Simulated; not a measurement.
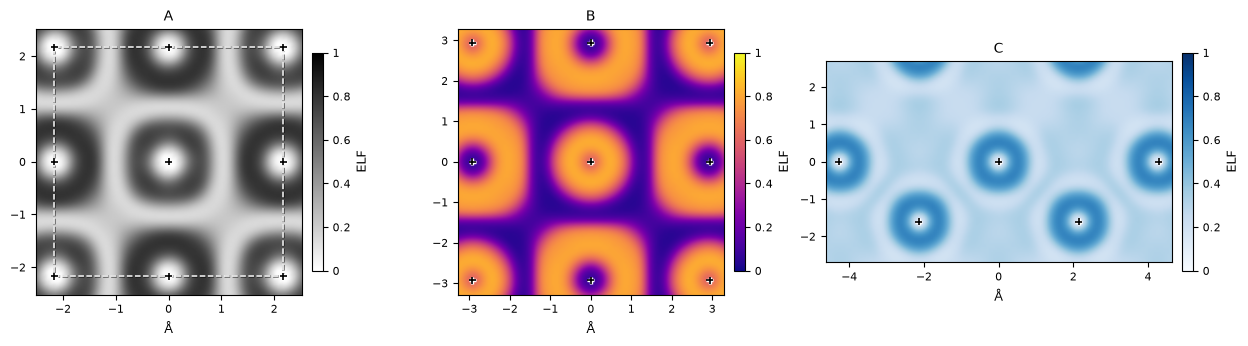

The electron localisation function of 3 systems, each on a plane through atoms (crosses mark nuclei in the plane).

All numbers below come from an electronic-structure code, Kohn-Sham DFT of a periodic cell, PBEsol, built-in PAW.

System 1: TaN, the (001) plane of the conventional cell. Space group Fm-3m; a cell that goes back to a database of computed crystals (as listed there, or changed since), not necessarily the ambient phase; computed pressure about 10 GPa in this cell.

System 2: Ru, the (101) plane of the standardised cell. Space group P-1; changed on purpose from its base cell (atoms moved at random by about 0.05 A); not relaxed (largest force 0.3 eV/Å); computed pressure about −6 GPa in this cell.

```xyz
2
Lattice="2.7058 0.0000 0.0000 0.0000 0.0000 -4.2819 -1.3529 2.3433 0.0000" Properties=species:S:1:pos:R:3 pbc="T T T"
Ru    0.0258    0.7773   -1.0672
Ru    1.3271    1.5660   -3.2147
```

System 3: YbSe, the (010) plane of the conventional cell. Space group Fm-3m; computed pressure about −4 GPa in this cell; no Hubbard U on the f states and no spin–orbit coupling.

Match each panel to its system.

Panel A is system 1, TaN: the plane holds Ta and N. Ta–N (2.17 Å): the ELF peaks at about 0.80 in the valence shell of N, 0.7 Å from its nucleus, and is about 0.15 at the midpoint; no shared electron pair shows on this line. Panel B is system 3, YbSe: the plane holds Yb and Se. Yb–Se (2.93 Å): the ELF is about 0.25 at the midpoint and 0.10 at its lowest between the atoms (no localised pair shows between them). Panel C is system 2, Ru: the plane holds Ru. Ru–Ru (2.67 Å): the ELF is about 0.35 at the midpoint.

Wall-clock times with 2 atoms in the input: PBEsol cell relaxation, 4.8 s on 2 threads; PBEsol single point (2 runs), 1.7 to 27 s each on 1 to 2 threads. They ran on Arm Neoverse V2 or Intel Xeon at 2.3 GHz. Launch command of the longest: `dft run input.yaml --threads 1 --pin off --max-ram 3584MiB --backend cpu --events-out ev --progress --plain --runs-dir out`. Each time covers all that its run computed. The hosts were shared with other jobs. The program was a development build.
